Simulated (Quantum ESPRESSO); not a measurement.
## CsCaF3: 7 runs along one coordinate

System: CsCaF3 (Pm-3m, 5 atoms in the cell).
Method: Kohn-Sham DFT of a periodic cell, PBE, SSSP 1.3 efficiency PBE, no spin polarisation (Quantum ESPRESSO 7.5).

The 7 runs differ only in the geometry, by an even scaling of the cell at fixed fractional positions. The structure derives from a Materials Project entry.

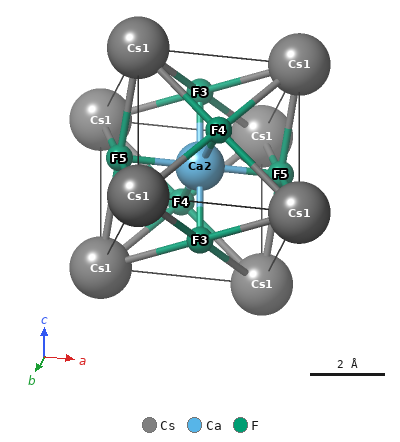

Figure 1. The structure of run 4 (ball-and-stick view of the cell of the calculation, seen at an oblique angle; atoms are numbered from 1 in the order of the input).

**The input of run 4**
```
&CONTROL
  calculation = 'scf'
  prefix = 'pwscf'
  outdir = './tmp'
  pseudo_dir = './pseudo'
  tprnfor = .true.
  tstress = .true.
  disk_io = 'low'
/
&SYSTEM
  ibrav = 0
  nat = 5
  ntyp = 3
  ecutwfc = 55
  ecutrho = 440
  nbnd = 28
  occupations = 'smearing'
  smearing = 'fd'
  degauss = 0.00367493
/
&ELECTRONS
  conv_thr = 1d-09
  electron_maxstep = 120
  mixing_beta = 0.5
/
ATOMIC_SPECIES
Cs   132.9055 Cs_pbe_v1.uspp.F.UPF
Ca    40.0780 Ca_pbe_v1.uspp.F.UPF
F     18.9984 f_pbe_v1.4.uspp.F.UPF
CELL_PARAMETERS angstrom
   4.5205310300    0.0000000000    0.0000000000
   0.0000000000    4.5205310300    0.0000000000
   0.0000000000    0.0000000000    4.5205310300
ATOMIC_POSITIONS crystal
Cs     0.0000000000    0.0000000000    0.0000000000
Ca     0.5000000000    0.5000000000    0.5000000000
F      0.5000000000    0.5000000000    0.0000000000
F      0.5000000000    0.0000000000    0.5000000000
F      0.0000000000    0.5000000000    0.5000000000
K_POINTS automatic
6 6 6 0 0 0
```

**File pp_density.in of run 4**
```
&INPUTPP
  prefix = 'pwscf'
  outdir = './tmp'
  filplot = 'density.dat'
  plot_num = 0
/
&PLOT
  nfile = 1
  filepp(1) = 'density.dat'
  iflag = 3
  output_format = 6
  fileout = 'density.cube'
/
```

**File pp_potential.in of run 4**
```
&INPUTPP
  prefix = 'pwscf'
  outdir = './tmp'
  filplot = 'potential.dat'
  plot_num = 11
/
&PLOT
  nfile = 1
  filepp(1) = 'potential.dat'
  iflag = 3
  output_format = 6
  fileout = 'potential.cube'
/
```

Command:
```bash
OMP_NUM_THREADS=1 mpirun -n 2 pw.x -nk 2 -in pw.in > pw.out
OMP_NUM_THREADS=1 mpirun -n 1 pp.x -in pp_density.in > pp_density.out
OMP_NUM_THREADS=1 mpirun -n 1 pp.x -in pp_potential.in > pp_potential.out
```

Lattice vectors (Å) and fractional positions of run 4:
```
   4.520531    0.000000    0.000000
   0.000000    4.520531    0.000000
   0.000000    0.000000    4.520531
Cs  0.000000  0.000000  0.000000
Ca  0.500000  0.500000  0.500000
F   0.500000  0.500000  0.000000
F   0.500000  0.000000  0.500000
F   0.000000  0.500000  0.500000
```

Run 5 has the same physical settings and fractional positions; its lattice vectors (Å) are:
```
   4.550469    0.000000    0.000000
   0.000000    4.550469    0.000000
   0.000000    0.000000    4.550469
```

**Results, with one run withheld**

| run | volume per atom (Å³) | free energy per atom, from the lowest run given (meV) | pressure (GPa) | gap on the mesh (eV) |
| --- | --- | --- | --- | --- |
| 1 | 17.367 | 30.54 | 5.88 | 7.58 |
| 2 | 17.737 | 18.67 | 4.41 | 7.45 |
| 3 | 18.106 | 9.99 | 3.10 | 7.31 |
| 4 | 18.476 | 4.18 | 1.92 | 7.17 |
| 5 | 18.845 | ? | ? | ? |
| 6 | 19.215 | 0.00 | −0.07 | 6.92 |
| 7 | 19.584 | 1.11 | −0.92 | 6.80 |

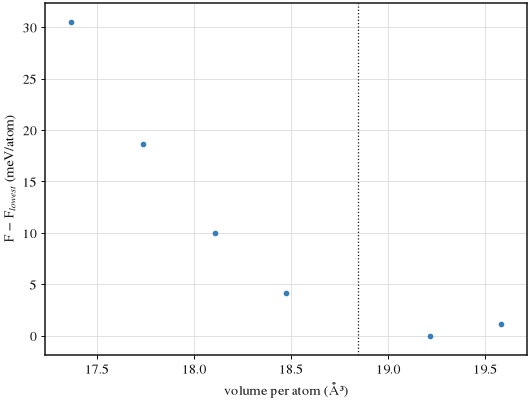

Figure 2. Free energy per atom of the runs given; the dotted line marks run 5.

Estimate the energy of run 5 from the others.

A cubic polynomial in V^(−2/3) (the Birch–Murnaghan form), fitted to the 6 runs given, misses them by at most 0.01 meV per atom. With x = V^(−2/3) − 0.14355 Å⁻², it reads F = 5.3439 + 2656.5 x + 3.3257e+05 x² + 7.3728e+05 x³ (meV per atom). At run 5 it gives 0.94 meV per atom, and the run itself gives 0.94. The slope of the fit gives a pressure −dF/dV of 0.89 GPa there, and the run prints 0.87 GPa. The fit has its minimum at 19.192 Å³ per atom, where V d²F/dV² gives 46.7 GPa: the bulk modulus at this level, since symmetry fixes the shape and the positions. The gap on the mesh goes, without turning, from 7.58 eV in run 1 to 6.80 eV in run 7; run 5 has 7.04 eV. These are gaps of this functional on this mesh, which can miss the band edges; they aren't the measured gap.

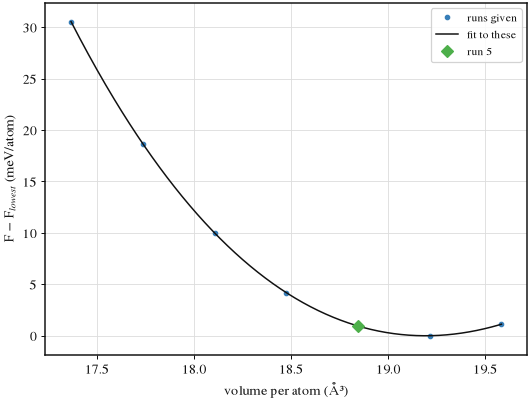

Figure 3. The fit and the withheld run.

**Some lines of the output (run 5)**
```
[...]
     number of k points=    20  Fermi-Dirac smearing, width (Ry)=  0.0037
     total energy              =    -284.41865612 Ry
     total energy              =    -284.60753211 Ry
     total energy              =    -284.64080854 Ry
     total energy              =    -284.64154625 Ry
     total energy              =    -284.64161777 Ry
     total energy              =    -284.64162547 Ry
     total energy              =    -284.64162645 Ry
     total energy              =    -284.64162648 Ry
     the Fermi energy is     6.0903 ev
!    total energy              =    -284.64162648 Ry
     The total energy is F=E-TS. E is the sum of the following terms:
     Computing stress (Cartesian axis) and pressure
          total   stress  (Ry/bohr**3)                   (kbar)     P=        8.71
```

Time and hardware: 7 timed runs behind this (PBE single point; inputs of 5 atoms) took 21 to 36 s of wall time each (median 29 s), on 2 MPI ranks of Intel Xeon 6975P-C (Granite Rapids). The hosts were shared with other jobs.
